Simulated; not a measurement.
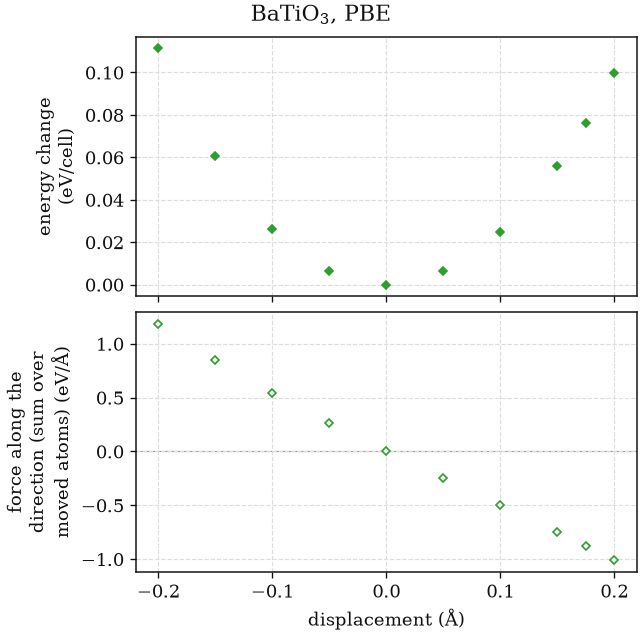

The picture above shows the energy change and force along the direction (sum over moved atoms) against displacement for BaTiO₃, space group R3m (No. 160).

Structure:
```yaml
crystal:
  lattice:
    - [2.86307, 1.65299, 2.35630]
    - [-2.86307, 1.65299, 2.35630]
    - [0.00000, -3.30599, 2.35630]
  atoms:
    - { symbol: Ba, position: [0.00495, 0.00495, 0.00495] }
    - { symbol: Ti, position: [0.51919, 0.51919, 0.51919] }
    - { symbol: O, position: [0.48839, 0.48839, 0.97777] }
    - { symbol: O, position: [0.48839, 0.97777, 0.48839] }
    - { symbol: O, position: [0.97777, 0.48839, 0.48839] }
```

Computed with an electronic-structure code: all atoms of one element of a crystal moved along a line, all else fixed, by plane-wave density functional theory with PAW datasets, free energies less that of the undisturbed cell; scalar-relativistic. Level: PBE, no spin polarisation.

| setting | value |
| --- | --- |
| wave cutoff | 420 eV |
| k mesh | 6×6×6 |
| occupations | Gaussian |
| smearing width | 0.05 eV |
| k shift | (0, 0, 0) (mesh steps) |
| start | relaxed |
| moved element | Ba |
| direction | (0, 0, −1) (Cartesian unit vector) |

Q: Is the starting structure at a minimum along this coordinate?

A: Yes: the energy rises on both sides of the starting structure, which is therefore a minimum along this path.

Q: Read off the course of the force along the direction (sum over moved atoms).

A: It falls from 1.18 eV/Å at displacement −0.200 Å to −1.01 eV/Å at 0.200 Å, and changes sign near 0.000 Å.

Cost: 10 of the runs behind this (PBE single point; inputs of 5 atoms) took 4.8 to 6.5 s of wall time each (median 4.9 s), on one thread of Arm Neoverse V2. Launch command: `dft run input.yaml --threads 1 --pin off --max-ram 2560MiB --backend cpu --events-out ev --progress --plain --runs-dir out`. The hosts were shared with other jobs. The program was a development build.
